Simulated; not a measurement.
# Geometry relaxation of AlRu

System: AlRu (2 atoms in the cell).
Method: DFT r2SCAN, scalar-relativistic, plane waves, PAW, no spin polarisation.

The structure was made by swapping elements on the sites of another compound; it need not be a known phase. It belongs to a series of runs on one base structure; here: Ti -> Ru on all its sites, cell and atoms relaxed.

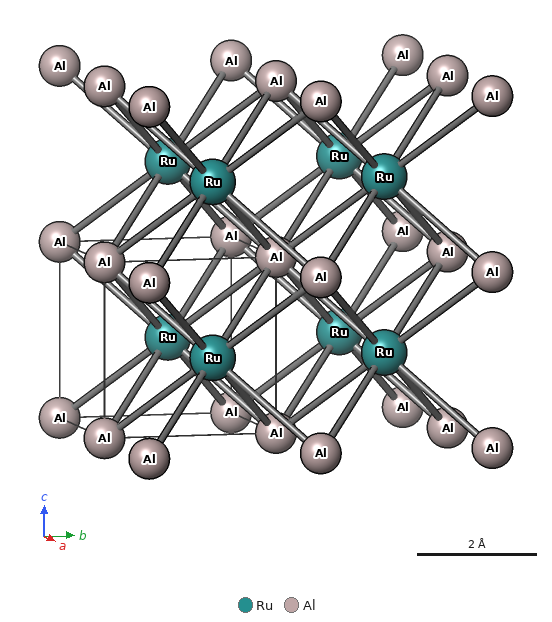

Fig. 1: The input geometry (ball-and-stick view of the cell of the calculation, repeated 2 × 2 × 2, seen slightly off an axis). An atom can appear more than once, as a periodic image. Near neighbours in the periodic cell (some may lie outside the picture): Ru has 8 Al at 2.58 Å; Al has 8 Ru at 2.58 Å.

Summary

| quantity | value |
| --- | --- |
| outcome | converged |
| space group (tolerance 0.01 Å) | Pm-3m (221) |
| electrons treated | 19 |
| free energy | −6432.5407 eV |
| Fermi energy | 16.147 eV |
| gap on the k-point mesh | none (metallic) |
| pressure | 0.05 GPa |
| final volume | 26.53 Å³ |
| largest force (length of the vector) at the end | under 0.001 eV/Å |
| final cell | a = 2.983 Å, b = 2.983 Å, c = 2.982 Å, α = 90.00°, β = 90.00°, γ = 90.00° |
| hardware | 1 thread of Intel Xeon @ 2.50GHz (Skylake/Cascade Lake), 189 GiB of memory available, shared host |
| wall time | 56 s |
| peak memory | 0.51 GiB |

The input
```yaml
crystal:
  lattice:
    - [2.9827211736, 0.0, 0.0]
    - [0.0, 2.9827211736, 0.0]
    - [0.0, 0.0, 2.981605922]
  atoms:
    - { symbol: Ru, position: [0.5, 0.5, 0.5] }
    - { symbol: Al, position: [0.0, 0.0, 0.0] }
basis:
  ecutwfc: 500
kpoints:
  mp_grid: { grid: [14, 14, 14] }
hamiltonian:
  xc: r2scan
scf:
  occupations: { method: gaussian, width: 0.1 }
output:
  forces: true
  stress: true
  eigenvalues: true
relax:
  adjacent_minimum: "off"
  f_tol: 0.01
  max_steps: 60
  cell: { stress_tol: 0.1 }
```

Launch command:
```bash
dft run input.yaml --threads 1 --pin off --max-ram 2560MiB --backend cpu --events-out ev --progress --plain --runs-dir out
```

Output
```
Engine: dft, x86_64-unknown-linux-gnu
Pseudopotentials: kind: paw
Pseudopotential: Ru, paw, valence charge 16, recommended cutoff 500 eV (meta_gga), Ru.paw
Pseudopotential: Al, paw, valence charge 3, recommended cutoff 500 eV (meta_gga), Al.paw
Functional definition: r2SCAN
  parameter k0 = 0.174
  parameter k1 = 0.065
  parameter a1 = 4.9479
  exchange = r2scan_x(k0 = k0, k1 = k1, a1 = a1)
  correlation = r2scan_c
Crystal: 2 atoms, lattice volume = 26.526 Å³
Basis set: ecut = 500 eV, 691 PW (Γ), exchange–correlation on 96×96×96 points (64 copies of the dense FFT grid, shifted against one another)
Bands: 14, of which v1, the nominal top of the filled ones, is band 10 counted from 1 (9 counted from 0)
Symmetry: 16 space group operations
Space group: P4/mmm (ITA 123), of the structure as read, at distance tolerance 3.0e-5 Å
k-points: 288 of 2744
Non-local potential: Ru, projectors of the file, l = 0: 3, l = 1: 2, l = 2: 2, l = 3: 1
Non-local potential: Al, projectors of the file, l = 0: 2, l = 1: 2, l = 2: 1
PAW form: soft (Blöchl's): semilocal exchange-correlation on the pseudo side does not see the compensation charge
PAW frozen core: Ru, regenerated for the run's functional (the file was generated under x = pbe(κ = 0.804, μ = 0.2195149727645171), c = pbe(β = 0.06672455060314922))
PAW frozen core: Al, regenerated for the run's functional (the file was generated under x = pbe(κ = 0.804, μ = 0.2195149727645171), c = pbe(β = 0.06672455060314922))
PAW one-centre angular grid: Ru, 590 points (default); XC on 160 Gauss nodes
PAW one-centre angular grid: Al, 302 points (default); XC on 160 Gauss nodes
Initial density: superposition of atomic densities (neutral atoms: chi_scale 0, normalization atom), corrected by the library's trained network
Initial wavefunctions: pseudopotential atomic-orbital guess
Functional: x = r2scan, c = r2scan; τ floored in thin density (d = 2e-4 eV/Å³)
SCF iter   1: F=—  HF=-6432.522388 eV  |F-HF|=—  |Δ(HF+E_count)|=         —  Δρ=6.97e-3  dr2=6.13e-3  dr2_τ=2.26e-2  ethr=1.77e-3  ⟨swp⟩=5.0  Hψ=22078  notcnv=0
preconditioner: auto → none  [metal: Δε(μ)=0.014 eV  Ē_g=9.521 eV  σ=0.100 eV  W_gap=0.08  n_scr=6 (ndim 8)  ℏωp=23.9 eV  f_vac=0.000  D(μ)=1.91/eV (n_scr^D=18)  sad-step TF]
SCF iter   2: F=—  HF=-6432.541312 eV  |F-HF|=—  |Δ(HF+E_count)|=   1.89e-2  Δρ=3.96e-3  dr2=2.66e-3  dr2_τ=7.29e-5  ethr=3.23e-5  ⟨swp⟩=2.0  Hψ=10188  notcnv=0  defer=47
SCF iter   3: F=—  HF=-6432.542024 eV  |F-HF|=—  |Δ(HF+E_count)|=   7.12e-4  Δρ=4.00e-3  dr2=5.90e-3  dr2_τ=4.41e-4  ethr=1.40e-5  ⟨swp⟩=2.0  Hψ=5565  notcnv=0  defer=47
SCF iter   4: F=—  HF=-6432.540732 eV  |F-HF|=—  |Δ(HF+E_count)|=   1.29e-3  Δρ=4.59e-4  dr2=2.54e-5  dr2_τ=7.97e-6  ethr=1.40e-5  ⟨swp⟩=2.6  Hψ=6269  notcnv=0  defer=47
SCF iter   5: F=—  HF=-6432.540733 eV  |F-HF|=—  |Δ(HF+E_count)|=   1.33e-6  Δρ=1.66e-4  dr2=7.14e-6  dr2_τ=4.19e-7  ethr=1.34e-7  ⟨swp⟩=2.5  Hψ=6887  notcnv=0  defer=47
SCF iter   6: F=-6432.540733 eV  HF=-6432.540733 eV  |F-HF|=1.17e-8  |Δ(HF+E_count)|=   1.51e-7  Δρ=1.95e-5  dr2=3.57e-8  dr2_τ=7.76e-9  ethr=5.26e-10  ⟨swp⟩=3.9  Hψ=18378  notcnv=0
SCF 1 converged in 6 iterations: F = -6432.540733 eV  dr2 = 3.57e-8
  greatest PAW one-centre occupation: 0.998 electrons in one spin orbital (limit 2), on the Ru atom at site 0 (counted from 0), in its partial waves of l = 1
relax step   1: F+E_penalty+E_count = -6432.54073335 eV  Δ(F+E_penalty+E_count) = +0.000e0 eV  max|allowed force component| = 2.884e-29 eV/Å  Δτ_max = 0.0000 Å  P = +0.051 GPa  Ω = 26.526 Å³  (6 SCF iters, dr2 threshold 1.00e-7 eV, accepted)
Initial density: handed on by an earlier stage of this run
Initial wavefunctions: pseudopotential atomic-orbital guess (no wavefunctions were taken with the density)
iter 1 solved again at ethr=8.33e-9 eV; its pass at ethr=3.10e-3 eV (dr2=1.58e-6 eV) is discarded
SCF iter   1: F=—  HF=-6432.540733 eV  |F-HF|=—  |Δ(HF+E_count)|=         —  Δρ=1.95e-5  dr2=3.59e-8  dr2_τ=7.57e-9  ethr=8.33e-9  ⟨swp⟩=3.2  Hψ=33150  notcnv=0
preconditioner: auto → none  [metal: Δε(μ)=0.003 eV  Ē_g=9.501 eV  σ=0.100 eV  W_gap=0.01  n_scr=6 (ndim 8)  ℏωp=23.9 eV  f_vac=0.000  D(μ)=1.92/eV (n_scr^D=18)]
SCF iter   2: F=—  HF=-6432.540733 eV  |F-HF|=—  |Δ(HF+E_count)|=   1.64e-8  Δρ=1.07e-5  dr2=1.74e-8  dr2_τ=1.60e-9  ethr=1.89e-10  ⟨swp⟩=2.2  Hψ=5842  notcnv=0
SCF iter   3: F=—  HF=-6432.540733 eV  |F-HF|=—  |Δ(HF+E_count)|=   4.08e-9  Δρ=7.42e-6  dr2=1.01e-8  dr2_τ=1.35e-9  ethr=9.14e-11  ⟨swp⟩=2.3  Hψ=5894  notcnv=0
SCF iter   4: F=-6432.540733 eV  HF=-6432.540733 eV  |F-HF|=5.46e-12  |Δ(HF+E_count)|=  5.73e-11  Δρ=2.89e-7  dr2=5.88e-12  dr2_τ=3.32e-12  ethr=1.00e-12  ⟨swp⟩=3.9  Hψ=17483  notcnv=0
SCF 2 converged in 4 iterations: F = -6432.540733 eV  dr2 = 5.88e-12
relax step   2: F+E_penalty+E_count = -6432.54073336 eV  Δ(F+E_penalty+E_count) = -9.137e-9 eV  max|allowed force component| = 2.243e-29 eV/Å  Δτ_max = 0.0000 Å  P = +0.050 GPa  Ω = 26.526 Å³  stress off target by 9.34e-2 GPa  SCF on the basis re-selected at this cell (its energy is not comparable with the rows above)  (4 SCF iters)
```

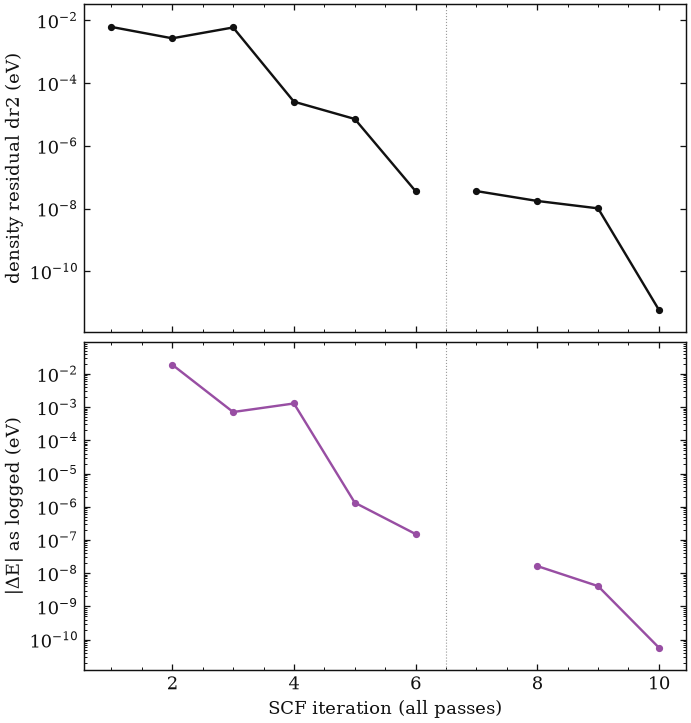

Fig. 2: Convergence of the self-consistent field: density residual dr2 and size of the energy change against the SCF iteration. The dotted lines part the SCF passes of the relaxation: geometry steps, rejected trials and re-solves on a re-selected basis. The passes take 6 and 4 iterations.

```
basis re-selected at this cell: Δ(F+E_penalty+E_count) = -9.137e-9 eV, ΔP = -0.001 GPa vs the last step (what re-selecting the basis moved, of the pressure what is left beyond the Pulay correction that the steps carried, after the strain that the cell walked since its last selection, with what the two solves' SCF thresholds leave and, on support functions, any second-order correction that the steps lacked; it is no measure of the basis error at this ecutwfc). This SCF's stress stands 9.34e-2 GPa from its target on what of the cell is left free (relax.cell.stress_tol is 1.00e-1 GPa) and its largest allowed force component is 2.24e-29 eV/Å (relax.f_tol is 1.00e-2 eV/Å): within both
SCF converged after 4 iterations
Free energy (F): -6432.540733 eV
Harris-Foulkes:  -6432.540733 eV  (|F-HF|=5.46e-12)
Internal energy: -6432.531114 eV  (E = F + TS)
E sigma→0 (E₀):  -6432.535923 eV
Entropy (-TS):   -0.009620 eV (-4.810 meV/atom)
Fermi energy:    16.147100 eV
--- Per-component energies (eV) ---
  E_band       = -133.215408
  E_kinetic    = 543.689385
  E_local      = -1788.657752  (includes V_loc(G=0)·N_el)
  E_nonlocal   = 353.943666
  E_hartree    = 636.185977
  E_xc         = -223.052129
  E_vxc        = -301.631277  (∫ρ·V_xc dr)
  E_paw        = -3953.258044  (= ΣΔE_a)
  E_vpaw       = -233.556953  (= ΣTr[D̂ρ^β])
  E_aug_tail   = 0.000091  (compensation charges beyond the density's cutoff)
  E_vtau       = 20.625459  (kinetic-family band-sum trace: ∫τ·v_τ [+ j·A + Jᵃ·Aᵃ] dr)
  E_ewald      = -2001.011244
  E_core_change = -0.371064  (= ΣΔE_core)
  E_smearing   = -0.009620  (= −TS)
  E_closure    = 0.000000  (closes the sum)
  Σ components = -6432.540733   (vs F -6432.540733, Δ=0.00e0)
--- Forces (eV/Å), atoms counted from 1 ---
  atom   1  Ru     0.00000000    -0.00000000     0.00000000
  atom   2  Al    -0.00000000     0.00000000     0.00000000
  max |Σ_I F_I| component: 4.35e-29 eV/Å
--- Stress (GPa, compression-positive) ---
        0.028339       0.000000       0.000000
        0.000000       0.028339       0.000000
        0.000000       0.000000       0.093415
  P = ⅓ Tr σ = 0.0500 GPa (0.500 kbar)
--- Band table (eV; the first three rows and the last of 288) ---
  k-point 0: bands = ["-57.7632", "-26.9289", "-26.9289", "-26.9285", "5.9402", "12.4184", "12.4185", "16.3159", "16.3185", "16.3185", "22.7112", "22.7112", "22.7236", "27.6541"]
  k-point 1: bands = ["-57.7623", "-26.9405", "-26.9279", "-26.9279", "6.0445", "12.4533", "12.4564", "16.1888", "16.1888", "16.3287", "22.2076", "22.9192", "22.9192", "27.4179"]
  k-point 2: bands = ["-57.7597", "-26.9739", "-26.9250", "-26.9250", "6.3524", "12.5285", "12.5655", "15.8573", "15.8573", "16.3647", "21.1227", "23.4851", "23.4851", "26.7975"]
  k-point 287: bands = ["-57.7091", "-27.1089", "-27.1084", "-27.1084", "11.1815", "11.1815", "11.1822", "17.9856", "17.9882", "19.4028", "20.4995", "20.4995", "20.5021", "25.1982"]
--- Relaxed structure (1 steps of the walk, 1 accepted, 1 SCFs on fresh bases) ---
  F+E_penalty+E_count = -6432.54073336 eV   max|allowed force component| = 2.243e-29 eV/Å   (the final SCF, on the basis selected at the relaxed cell)
  cell:  # Å, volume = 26.5262 Å³
    - [2.9827211736, 0.0, 0.0]
    - [0.0, 2.9827211736, 0.0]
    - [0.0, 0.0, 2.981605922]
  atoms:
    - { symbol: Ru, position: [0.5, 0.5, 0.5] }
    - { symbol: Al, position: [0.0, 0.0, 0.0] }
```

Trajectory as extended XYZ (Å, eV, eV/Å), 2 frames, from step=1 to step=2
```
2
Lattice="2.9827 0.0000 0.0000 0.0000 2.9827 0.0000 0.0000 0.0000 2.9816" Properties=species:S:1:pos:R:3:forces:R:3 step=1 energy=-6432.54073 pressure_GPa=0.05
Ru    1.4914    1.4914    1.4908    0.0000   0.0000   0.0000
Al    0.0000    0.0000    0.0000    0.0000   0.0000   0.0000
2
Lattice="2.9827 0.0000 0.0000 0.0000 2.9827 0.0000 0.0000 0.0000 2.9816" Properties=species:S:1:pos:R:3:forces:R:3 step=2 energy=-6432.54073 pressure_GPa=0.05
Ru    1.4914    1.4914    1.4908    0.0000   0.0000   0.0000
Al    0.0000    0.0000    0.0000    0.0000   0.0000   0.0000
```
